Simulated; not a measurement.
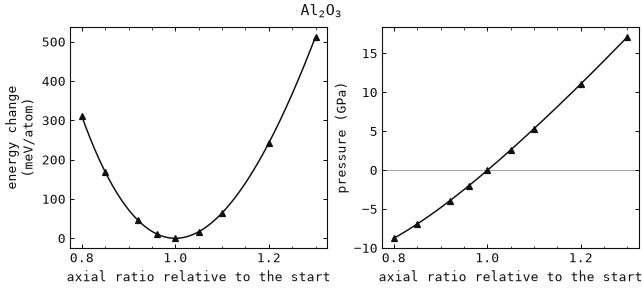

Calculation: deformation of a crystal at fixed volume, lengths along the axis scaled against those across it, fractional coordinates fixed, by plane-wave density functional theory with PAW datasets, free energies less that of the undisturbed cell, pressure positive in compression; scalar-relativistic. Level: LDA, no spin polarisation.

- wave cutoff: 420 eV
- k mesh: 12×12×4
- occupations: Gaussian
- smearing width: 0.05 eV
- k shift: (0, 0, 0) (mesh steps)
- start: relaxed
- path: axial
- axis direction: (0, 0, 1) (Cartesian unit vector)

The given structure:
```
CELL_PARAMETERS angstrom
2.83811 0.00000 0.00000
-1.41905 2.45787 0.00000
0.00000 0.00000 9.33995
ATOMIC_POSITIONS crystal
Al 0.00000 0.00000 0.14696
Al 0.00000 0.00000 0.85304
O 0.33333 0.66667 0.21842
O 0.66667 0.33333 0.00000
O 0.33333 0.66667 0.78158
```

Figure. Energy change and pressure against relative axial ratio for Al₂O₃, space group P-6m2 (No. 187).

The energy change is 311 meV/atom at relative axial ratio 0.80 and 513 meV/atom at 1.30; the lowest computed point is at relative axial ratio 1.00 (0 meV/atom), in a single well. The pressure rises from −8.8 GPa at relative axial ratio 0.80 to 17.1 GPa at 1.30, and changes sign near 1.00.

Note: the atomic fractions, and in a volume scan the shape, are frozen while scaling, which makes layered, chain and framework solids too stiff.

Time and hardware: 9 of the runs behind this (LDA single point; inputs of 5 atoms) took 5.6 to 8.1 s of wall time each (median 7.8 s), on one thread of Intel Xeon Platinum 8259CL (Skylake/Cascade Lake). Launch command: `dft run input.yaml --threads 1 --pin off --max-ram 2560MiB --backend cpu --events-out ev --progress --plain --runs-dir out`. The hosts were shared, so the times are rough. The program was a development build.
